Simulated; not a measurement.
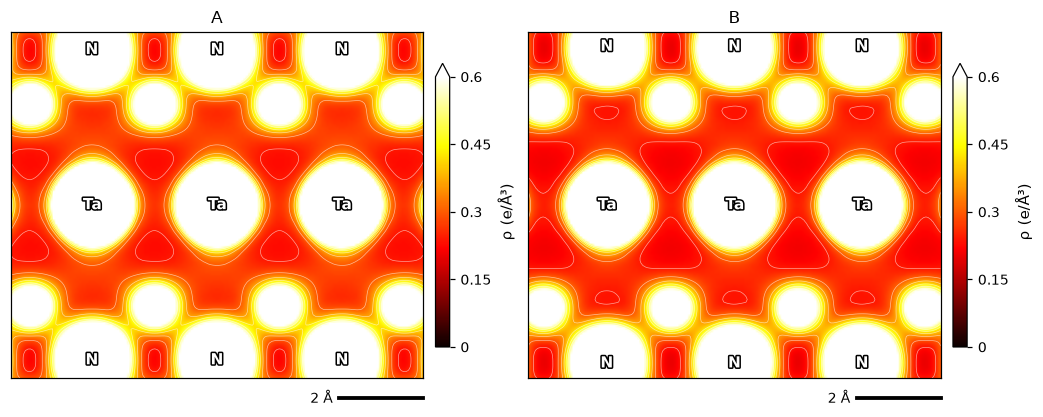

Ta3N. The valence pseudo-density of two cells that differ in size, on the (010) plane of each (indices in the axes of the calculation cell), at one length scale and on one colour scale: B has 15.3 Å³ an atom and A 14.4.

Space group P-3m1; a cell that goes back to a database of computed crystals (as listed there, or changed since), not necessarily the ambient phase.

These are results of Kohn-Sham DFT of a periodic cell, r2SCAN, built-in PAW, not measurements.

The density is the valence pseudo-density of a PAW calculation; it isn't the true density close to the nuclei.

**What changes from the larger cell to the smaller?**

From the larger cell to the smaller, one Ta–Ta contact goes from 3.05 to 2.99 Å, and the density at its midpoint from 0.25 to 0.26 e/Å³; the pressure goes from −9 to 7 GPa.

Run times: of two timed runs behind this (r2SCAN single point; inputs of 4 atoms), the shorter took 3 s of wall time and the longer 3.1 s, on 2 threads of Intel Xeon 6975P-C (Granite Rapids). The hosts were shared, and the program was a development build.
